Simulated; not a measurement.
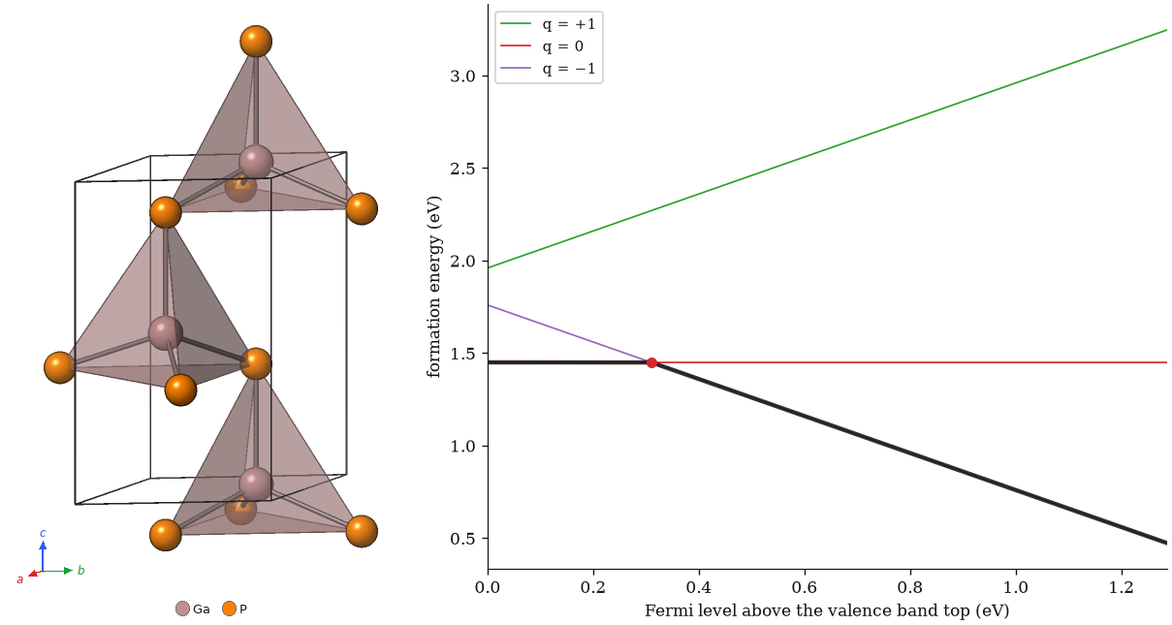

The plot gives the computed formation energy of each charge state against the Fermi level for substitution (removed Ga, added Ni) in GaP. The thick line follows the lowest charge state; the axis spans the host's computed gap. The cell is drawn beside the plot.

Cell as given: a = 3.881 Å, b = 3.881 Å, c = 6.394 Å, α = 90.00°, β = 90.00°, γ = 120.00°; 4 atoms.

How it was computed, with an electronic-structure code: charge states of a point defect in a periodic supercell, each relaxed, energies over the elements' standard states with the Fermi level at the host's valence band top, point-charge and potential alignment terms added, no band filling term, levels over that top; plane waves with PAW datasets; energies extrapolated to zero smearing. Level: PBE, allowed.

- host atoms in supercell: 16
- wave cutoff: 420 eV
- k mesh: 3×3×3
- occupations: Gaussian
- smearing width: 0.01 eV
- k shift: (0, 0, 0) (mesh steps)
- start displacement: 0 Å
- defect kind: substitution
- removed element: Ga
- added element: Ni
- defect place: (0.6667, 0.3333, 0.5) (fraction of the host cell vector)
- host gap: 1.287 eV
- static dielectric xx yy zz: (12.18, 12.18, 12.96)

Q: Where do the charge transition levels lie?

A: The stable charge changes at 0.31 eV (0/−1) above the valence band top.

Q: Which charge is stable in p-type, intrinsic and n-type conditions?

A: Of the charges run, the lowest is 0 at the valence band top, −1 at mid-gap and −1 at the conduction band bottom, 1.29 eV higher.

Q: What is the formation energy at mid-gap?

A: With the Fermi level at mid-gap the formation energy is 1.1 eV against the elements' standard states.

Note: charged cell in a neutralising background; coarse k mesh; fractional moment from partly filled bands; narrow smearing for a metal; small supercell; starting moments lost; symmetry that the supercell leaves at the site kept.

Wall time of the runs with 16 atoms in the input: PBE single point, 6.8 s; PBE relaxation (3 runs), 93 s to 2.1 min each. They ran on 4 threads of Arm Neoverse V1. Launch command: `dft run input.yaml --threads 4 --pin off --max-ram 8192MiB --backend cpu --events-out ev --progress --plain --runs-dir out`. This isn't a like-for-like benchmark. The machines were shared with other jobs. The program was a development build.
